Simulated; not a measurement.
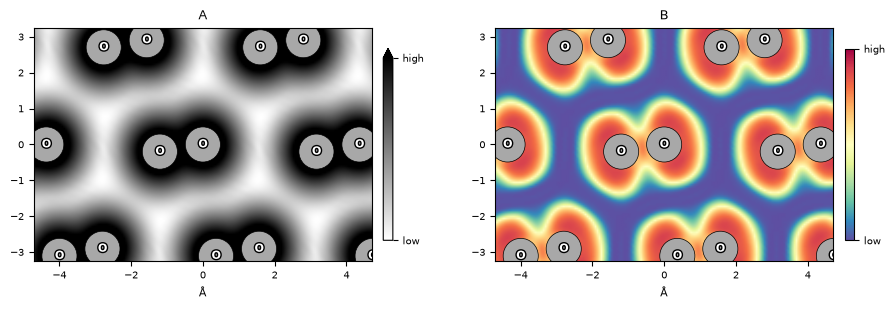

O: 2 fields on the (110) plane of the conventional cell, with unlabelled colour scales. Grey discs cover the atomic cores.

Space group C2/m; a cell that goes back to a database of computed crystals (as listed there, or changed since), not necessarily the ambient phase; not relaxed (largest force 1.0 eV/Å); computed pressure about −5 GPa in this cell.

All numbers below come from Kohn-Sham DFT of a periodic cell, r2SCAN, built-in PAW.

**Match the panels to the quantities (electron localisation function and valence pseudo-density).**

Panel A: valence pseudo-density. Panel B: electron localisation function. From the grid: O–O (1.22 Å): ρ at the midpoint is about 3.6 e/Å³; the ELF peaks at about 0.75 between the atoms.

The r2SCAN single point behind this (2 atoms in its input) took 4.7 s of wall time on 2 threads of Intel Xeon Platinum 8375C (Ice Lake), with a peak memory of 0.5 GiB. The host was shared, so the time is rough. The program was a development build.
